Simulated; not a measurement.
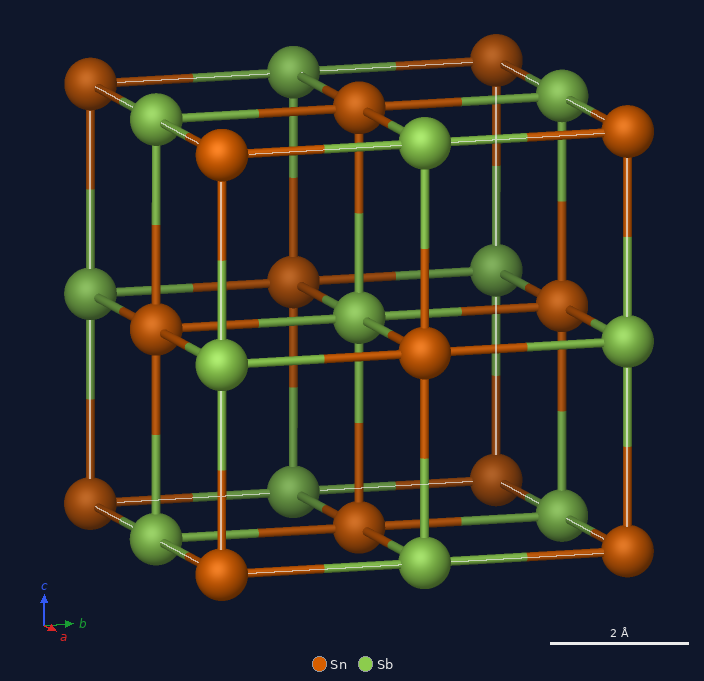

Structure drawing (ball-and-stick), viewed slightly off an axis. The parallelepiped is the drawn cell (a repeat of the simulation cell). Cell: a = 6.19 Å, b = 6.19 Å, c = 6.19 Å, α = 89.90°, β = 89.90°, γ = 89.90°.

The model was built from a structure as deposited in the Crystallography Open Database. Earlier steps of the study, as a rule a relaxation of our own, may have changed the cell and positions, so they can lie some per cent off the listed ones. A calculation with the program used it as input.

Question: Notes on the structure:

Answer: The compound is SnSb. Strictly the space group is R-3m (No. 166, within 0.01 Å). It is a distorted form of a face-centred cubic structure, space group Fm-3m (No. 225) within 0.25 Å: rock salt (NaCl type). Content of the cell: 4 Sn, 4 Sb (Z = 4). The neighbours of Sn are six Sb in an octahedral arrangement at about 3.1 Å. The coordination shell of Sb holds six Sn in an octahedral arrangement at about 3.1 Å. The bonds build a three-dimensional framework.

Theory: DFT PBE, scalar-relativistic, plane waves, PAW. Numerical settings: a kinetic-energy cutoff of 420 eV, k-points about 0.18 Å⁻¹ apart, Gaussian smearing of 0.05 eV, no spin polarisation.

Question: What does the calculation say: metal or gapped?

Answer: No gap: in this calculation bands cross the Fermi level.

Question: How are the electrons shared out in a Bader analysis?

Answer: Sn +0.31 e; Sb -0.31 e.

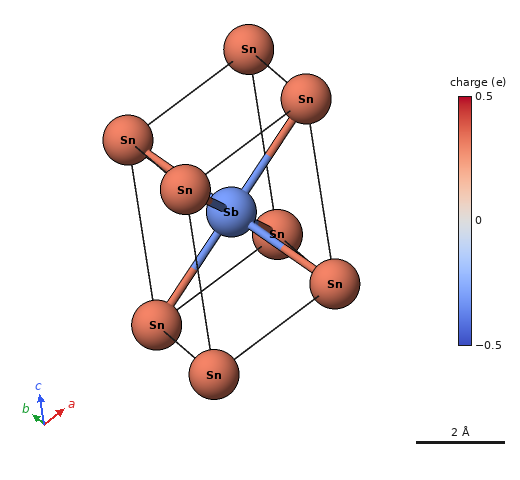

The atoms coloured by those charges. The run's cell of 2 atoms is drawn in a reduced setting, so axes and origin can differ from the first picture.

Question: Do the forces and the stress vanish for this geometry?

Answer: Yes. All forces vanish to within 0.01 eV/Å. The pressure is 0.0 GPa, close to zero.

Cost: a run of the PBE single point behind this (2 atoms in its input) took 8 s (wall time) on 4 threads of Arm Neoverse V2, with a peak memory of 0.56 GiB. Launch command: `dft run input.yaml --threads 4 --pin off --max-ram 7168MiB --backend cpu --events-out ev --progress --plain --runs-dir out`. The host was shared, so the time is rough. The program was a development build.
